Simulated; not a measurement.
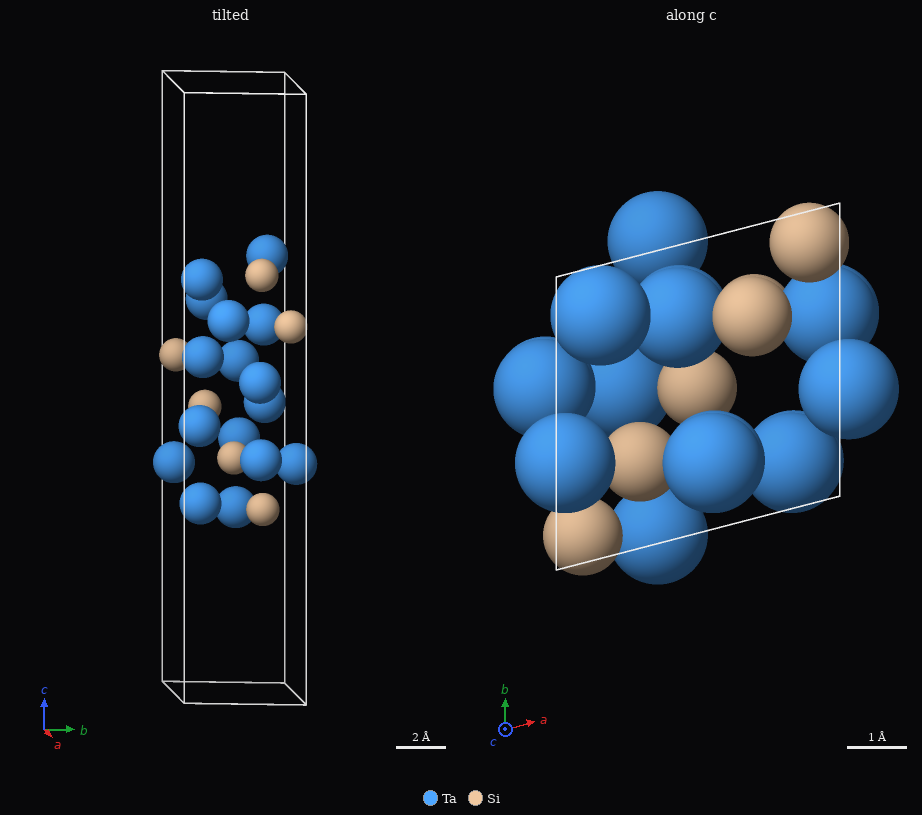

Spheres-only representation of a periodic structure, projected slightly off an axis and along the c axis. The edges of the simulation cell are marked.

What is this?

The material is Ta2Si. Cell content 12 Ta, 6 Si; Z = 6.

Origin of the cell: a structure based on an entry of the Materials Project, from which, or from its relaxed cell, a slab was cut. Earlier steps of the study, as a rule a relaxation of our own, may have changed the cell and positions, so they can lie some per cent off the listed ones. A calculation with the program used it as input.

At this level of theory the run's own cell isn't at rest (force components up to 2.3 eV/Å), so its distances can differ from those at equilibrium, the more so the softer the solid.

Timing: the PBEsol single point behind this (18 atoms in its input) needed 82 s of wall time on 4 threads of Arm Neoverse V2, with a peak memory of 2.2 GiB. The host was shared, and the program was a development build.
